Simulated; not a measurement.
System: Mo.

Computed with an electronic-structure code: structures of one element relaxed from several starts, energies per atom over the lowest found; plane waves with PAW datasets, scalar-relativistic, 0 K, zero pressure, differences under 4 meV/atom not resolved, mostly without spin and no moment found where it was tried; k meshes differ from cell to cell, which blurs steps of a few meV. Level: PBE.

wave cutoff 420 eV.

The lowest cell of each common structure type is shown, the nine lowest types at most, among those that were run; symmetric cells are held by their symmetry and may be saddle points.

What does the calculation give for the energies of relaxed structures above the lowest found? The cases: bcc; omega; dhcp; simple hexagonal; 9R (Sm type); A15; fcc; hcp; beta-tin.

The lowest is bcc; among the types shown, next comes A15, from 94.0 meV/atom up. In rising order: bcc (0.0); A15 (94.0); omega (403.6); fcc (422.9) and dhcp (423.3), within 4 of each other; 9R (Sm type) (432.2); hcp (437.9); beta-tin (833.4); simple hexagonal (873.9), in meV/atom.

```tsv
structure	energy above the lowest (meV/atom)	volume per atom (Å³)
bcc	0.0	15.79
omega	403.6	16.11
dhcp	423.3	16.07
simple hexagonal	873.9	16.80
9R (Sm type)	432.2	16.12
A15	94.0	16.04
fcc	422.9	16.02
hcp	437.9	16.12
beta-tin	833.4	16.89
```

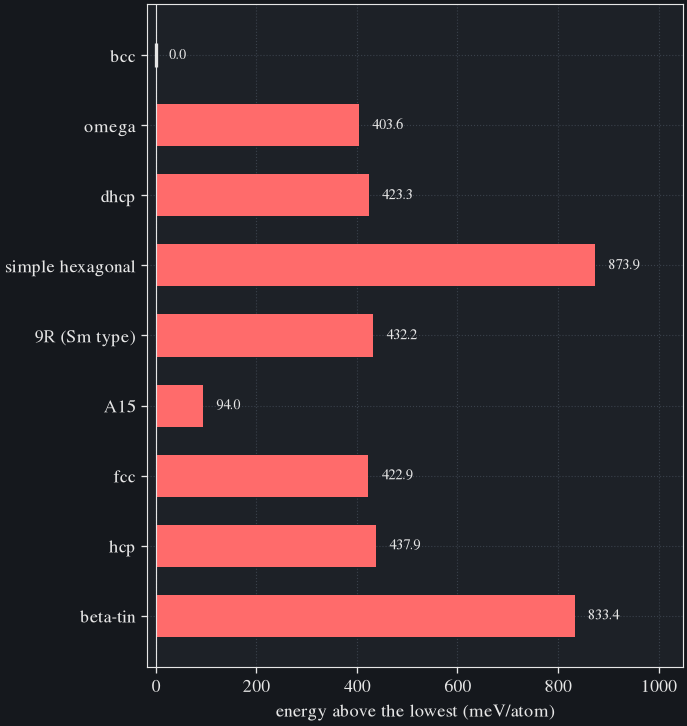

Keep in mind: not every compared structure is listed; the lowest cell of this level need not be the phase observed; 10 cells of other types, from 230 meV/atom up, lie in this range and aren't shown.

Run times: 24 timed runs behind this (PBE cell relaxation) took 2.9 s to 5.4 min of wall time each (median 1.9 min), on 1 to 4 threads of Intel Xeon Platinum 8488C (Sapphire Rapids), where recorded. Some hosts were shared with other jobs. The program was a development build.
